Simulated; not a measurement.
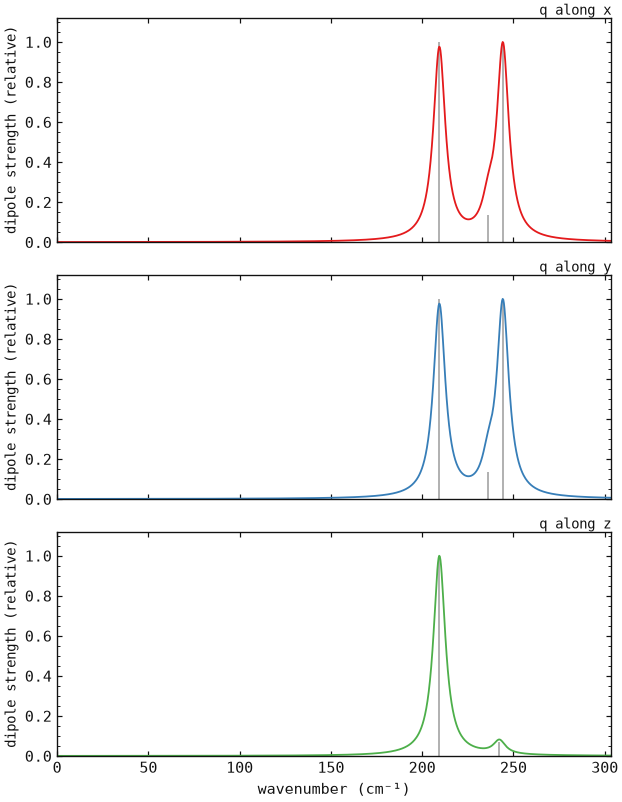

The figure shows the polar optical modes, transverse and longitudinal, for each direction of approach to the zone centre. Lines are broadened by Lorentzians of 8 cm⁻¹ full width; each panel is scaled to its strongest line.

Calculation: optical phonons of an insulator on the approach to the zone centre along x, y and z with the field of polar modes, imaginary frequencies are negative; plane waves with PAW datasets. Level: PBEsol, no spin polarisation.

Q: For which of these solids was it computed?
A. YOF, R-3m (No. 166), 12.9 Å³/atom
B. GaP, F-43m (No. 216), 20.3 Å³/atom
C. GaSe, P6_3/mmc (No. 194), 24.9 Å³/atom

A: C, GaSe: strongest line at 209.4, highest clear line at 244.2 cm⁻¹. The others give: GaP, strongest line at 351.9, highest clear line at 384.3 cm⁻¹; YOF, strongest line at 412.2, highest clear line at 591.8 cm⁻¹.

For GaP, limits of the calculation: response not fully shown to be converged on the k mesh.

For GaSe, limits of the calculation: response not fully shown to be converged on the k mesh.

Cost: 3 timed runs behind this (PBEsol phonon) needed 91 s to 15 min of wall time each, on 1 to 2 threads of various Arm Neoverse and Intel Xeon processors. The hosts were shared, and the program was a development build.
